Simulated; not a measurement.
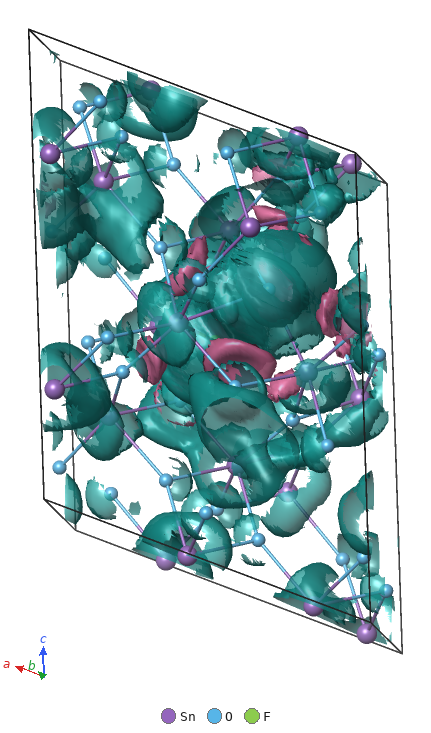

Interstitial F in SnO2 (48-site supercell, charge −1 at the neutral defect's positions). Change of density from the neutral defect, for each electron added, positive where density is gained: teal surfaces at +0.003 and pink ones at −0.003 1/Å³, in the supercell (defect at the centre) seen at an oblique angle (the regions close to the nuclei are left out). Cores are masked to 0.9 Å (Sn), 0.6 Å (O) and 0.6 Å (F).

Host space group I4_1/amd; k mesh 2×2×1, Gaussian smearing of 0.05 eV; spin-polarised; the charge is compensated by a uniform background, with no correction for the cell's size. The F atom has relaxed 1.1 Å away from where it was put; distances are from its end position. The host cell comes from a database of computed structures, not from a measurement. Periodic copies of the defect are only 8.1 Å apart, so its states may overlap. The defect started at one place with small seeded moments; other sites and spin states weren't tried.

Theory: DFT PBE, scalar-relativistic, plane waves, PAW.

Core electrons are frozen (PAW), so the fields are smoothed inside the atomic spheres.

### Does the defect hold the charge?

The map is the change of the whole density, so it holds the host's screening as well as the carrier: about 20 % of it stands above the even share that like atoms far from the site hold, and about 40 % lies on the eleven atoms within 2.8 Å of the site, out of 49. The largest shares are on one O atom 2.1 Å from the site (15 %) and the F atom at the site (10 %).
Shares are sums over atomic cells sized by the Bader volumes.
The moment goes from 1.0 to 0.5 μB; a value that isn't whole means levels partly filled under the smearing.
The charged cell has no gap at its Fermi level and the moment changes by less than the charge: the charge is exchanged largely with partly filled bands or levels, so in this small cell it isn't a clean charge state of the defect, whatever the isolated defect does.

Run times: 2.1 min (charged defect), 5.3 s (perfect supercell) and 3.2 min (neutral defect), on 4 threads of Intel(R) Xeon(R) 6975P-C (Granite Rapids) (shared host).
